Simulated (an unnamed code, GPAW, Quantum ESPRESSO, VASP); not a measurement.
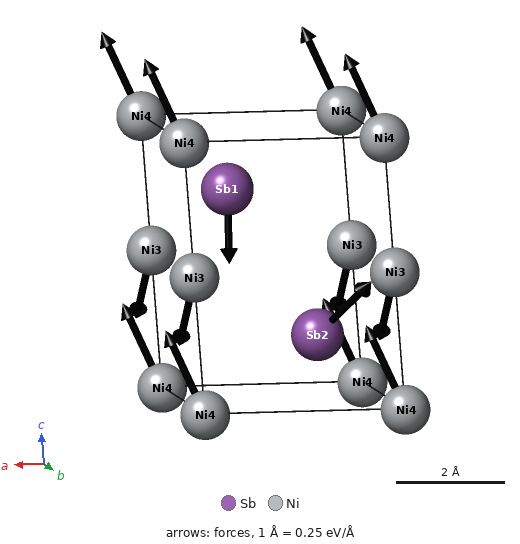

NiSb (4 atoms) with its atoms moved off their places at random, by some hundredths of an ångström. The arrows are the forces from GPAW (PAW data 1.2.1). The parent cell is a structure as deposited in the Crystallography Open Database.

```
Sb Ni
1.0
     3.92800    0.00000    0.00000
    -1.96400    3.40175    0.00000
     0.00000    0.00000    5.12000
Sb Ni
2 2
Direct
  0.66532 0.33526 0.75369
  0.33953 0.66691 0.24493
  0.00167 0.01462 0.50260
  0.99724 0.99659 0.99519
```

The same cell was run in four programs or potential sets. Alike in all runs: functional PBE; k mesh 8 × 8 × 5 on the run's cell of 4 atoms; occupations fermi-dirac, width 0.05 eV; collinear spin, ferromagnetic start; no spin-orbit coupling. The table gives the size of the force on each atom, with the net force on the cell removed.

```tsv
program	force on Sb1 (eV/Å)	force on Sb2 (eV/Å)	force on Ni3 (eV/Å)	force on Ni4 (eV/Å)
GPAW (PAW data 1.2.1)	0.236	0.338	0.372	0.328
VASP (PBE potentials, release 64 Sb, Ni)	0.234	0.328	0.358	0.312
unnamed-code LAPW (all-electron)	0.234	0.331	0.361	0.314
Quantum ESPRESSO (SSSP 1.3 efficiency)	?	?	?	?
```

Estimate the row of Quantum ESPRESSO (SSSP 1.3 efficiency).

Answer. 0.237 eV/Å on Sb1, 0.335 eV/Å on Sb2, 0.365 eV/Å on Ni3 and 0.316 eV/Å on Ni4. The medians of the other rows are 0.234, 0.331, 0.361, 0.314 eV/Å.

How well do the programs agree?

Answer. The force on Ni3, the largest, spans 0.358 to 0.372 eV/Å. Against the median force vectors, the rows deviate by 0.003 eV/Å rms as a rule, and GPAW (PAW data 1.2.1) most, by 0.010 eV/Å. With one functional throughout, the spread comes from potentials, basis sets and numerical settings. Deviations count direction as well as size.

Cost of the runs:

- GPAW: 1 thread of an Arm Neoverse V1, started by `OMP_NUM_THREADS=1 python run.py`.
- VASP: 1 core of an Intel Xeon Platinum 8488C (Sapphire Rapids), started by `mpirun -np 1 vasp_std > vasp.out`.
- unnamed code: 118 s of wall time on 4 threads of an Intel Xeon 6975P-C (Granite Rapids), started by `dft run input.yaml --threads 4 --pin off --max-ram 12288MiB --backend cpu --events-out ev --progress --plain --runs-dir out`.
- Quantum ESPRESSO: 2 cores (one MPI rank each) of an Arm Neoverse V1, started by `OMP_NUM_THREADS=1 mpirun -n 2 pw.x -nk 2 -in pw.in > pw.out`.

Each run was timed once on a host shared with other jobs, which can slow it. A run may also have computed things that aren't shown. The unnamed code was a development build. The version of Quantum ESPRESSO was 7.5.
